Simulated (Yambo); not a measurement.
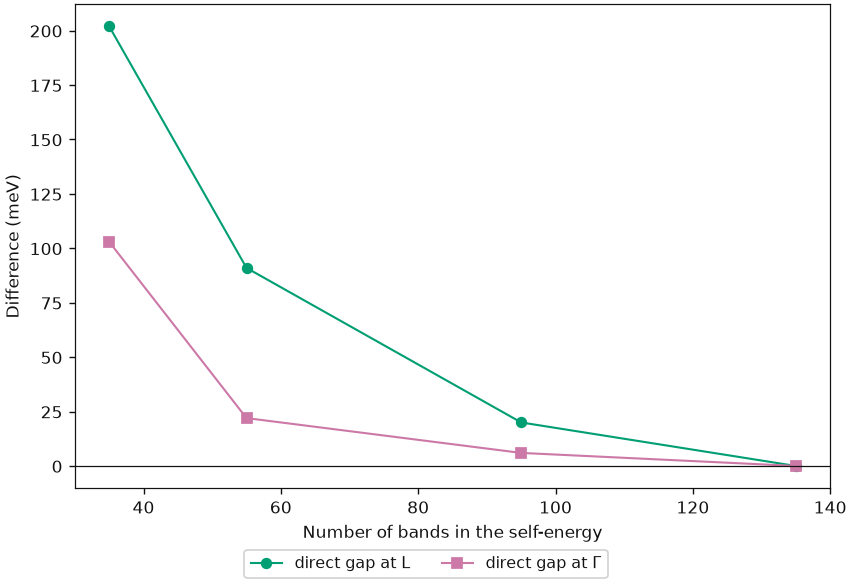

G0W0 gaps of rocksalt SnSe, space group Fm-3m (No. 225), 2 atoms in the primitive cell (cubic a = 6.020 Å) as the number of bands in the self-energy is raised, all else fixed. The plot shows differences from the last run. Method: PBEsol, PseudoDojo 0.4.1 SR PBEsol standard, no spin polarisation, no spin-orbit coupling, 4×4×4 k mesh, 1170 eV cutoff, fixed occupations (Yambo); in the last run, G0W0 with frequency dependence of W plasmon pole, bands in the response 135, bands in the self-energy 135, cutoff of the response matrix 6 Ry and cutoff of exchange and Vxc 86 Ry.

**How well are these gaps converged with the number of bands in the self-energy?**

The direct gap at L starts +202 meV from the last run and still moves by 20 meV in the last step, from 95 to 135. The direct gap at Γ starts +103 meV from the last run and still moves by 6 meV in the last step, from 95 to 135. This holds at the response cutoff of these runs; a larger one needs more bands.

```csv
number of bands in the self-energy,direct gap at L (eV),direct gap at Γ (eV)
35,0.716,7.044
55,0.605,6.963
95,0.534,6.947
135,0.514,6.941
```

The k mesh is coarse (spacing up to 0.45 Å⁻¹), so the values aren't converged. The potentials hold a filled d shell without the s and p states of that shell, which can shift GW gaps by tenths of an eV, either way. Spin-orbit coupling is left out, which matters for Sn and Se. The usual form of SnSe is layered orthorhombic. The settings that aren't varied aren't converged either.

Timing: 4 timed runs behind this (inputs of 2 atoms) needed 12 to 31 s of wall time each, on one thread of Intel Xeon 6975P-C (Granite Rapids). The hosts were shared, so the times are rough. The ground-state runs before Yambo's aren't counted.
